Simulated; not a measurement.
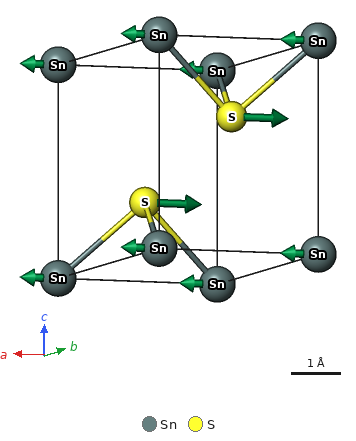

The lowest optical mode of crystalline SnS2 relaxed at 50 GPa, space group P-3m1 (No. 164), at the zone centre. The green arrows give the relative displacements of the atoms. Style: ball-and-stick. Shown: the cell of the calculation, from a free direction.

All numbers below come from DFT PBEsol, scalar-relativistic, plane waves, PAW.

The input:
```yaml
crystal:
  lattice:
    - [3.3505754623, 0.0, 0.0]
    - [-1.6752877312, 2.9016834677, 0.0]
    - [0.0, 0.0, 4.577018492]
  atoms:
    - { symbol: Sn, position: [0.0, 0.0, 0.0] }
    - { symbol: S, position: [0.6666666667, 0.3333333333, 0.3178367353] }
    - { symbol: S, position: [0.3333333333, 0.6666666667, 0.6821632647] }
basis:
  ecutwfc: 420
kpoints:
  mp_grid: { grid: [12, 12, 10] }
hamiltonian:
  xc: pbesol
scf:
  occupations: { method: fermi_dirac, width: 0.15 }
output:
  eigenvalues: true
phonons:
  method: dfpt
  eigenvectors: true
```

Command:
```bash
dft run input.yaml --threads 1 --pin off --max-ram 3072MiB --backend cpu --events-out ev --progress --plain --runs-dir out
```

The frequencies depend somewhat on the k-mesh and the smearing.

> Is the structure stable against all modes at this point?

Yes: this softest mode has a real frequency, and so have all others here. That speaks for this wave vector alone: the rest of the zone isn't judged here. This is the E_u mode (doubly degenerate; one member of the set is drawn) at 8.74 THz, the lowest optical level, infrared-active by symmetry. The S sublattice moves against the Sn sublattice, along a; the kinetic energy is shared as S 65 %, Sn 35 %. In this calculation the crystal has no gap, so free carriers would screen its infrared response.

The PBEsol phonon run behind this took 2 min of wall time on one thread of Arm Neoverse V2, with a peak memory of 1.2 GiB. The host was shared, so the time is rough. The program was a development build.
